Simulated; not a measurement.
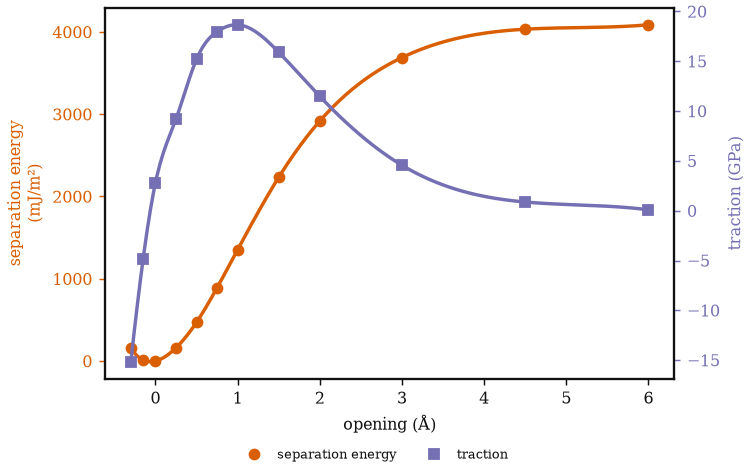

**Figure.** Separation energy and traction against opening for Ti, space group Im-3m (No. 229).

The energy levels off at about 4090 mJ/m², the work of separating the two rigid halves, or 2040 mJ/m² for each new face on average. The energy rises on both sides of the starting structure, which is therefore the lowest of these points. The separation energy is 158.3 mJ/m² at opening −0.30 Å and 4087.2 mJ/m² at 6.00 Å; the lowest computed point is at opening 0.00 Å (0.0 mJ/m²). The traction goes from −15.16 GPa at opening −0.30 Å to 0.09 GPa at 6.00 Å, not monotonically, with a high of 18.66 GPa at 1.00 Å. The greatest sampled traction is 18.7 GPa.

How it was computed, with an electronic-structure code: rigid opening of a crystal across a plane by lengthening cell vector c along the normal, one cut a cell, unrelaxed, by plane-wave density functional theory with PAW datasets, free energies less that of the undisturbed cell; scalar-relativistic. Level: r2SCAN, no spin polarisation.

- wave cutoff: 500 eV
- k mesh: 17×17×5
- occupations: Gaussian
- smearing width: 0.15 eV
- k shift: (0, 0, 0) (mesh steps)
- start: as given
- height of the cut: 0 (fraction of cell vector c)

Structure:
```yaml
crystal:
  lattice:
    - [-1.64100, 1.64100, -1.64100]
    - [-1.64100, -1.64100, 1.64100]
    - [0.00000, 6.56400, 6.56400]
  atoms:
    - { symbol: Ti, position: [0.00000, 0.00000, 0.87500] }
    - { symbol: Ti, position: [0.50000, 0.50000, 0.12500] }
    - { symbol: Ti, position: [0.00000, 0.00000, 0.37500] }
    - { symbol: Ti, position: [0.50000, 0.50000, 0.62500] }
```

Limits of the calculation: reference crystal is not relaxed.

Run times: 12 of the runs behind this (r2SCAN single point; inputs of 4 atoms) needed 23 to 63 s of wall time each (median 28 s), on 2 threads of Intel Xeon Platinum 8488C (Sapphire Rapids). Launch command: `dft run input.yaml --threads 2 --pin off --max-ram 5120MiB --backend cpu --events-out ev --progress --plain --runs-dir out`. The hosts were shared, so the times are rough. The program was a development build.
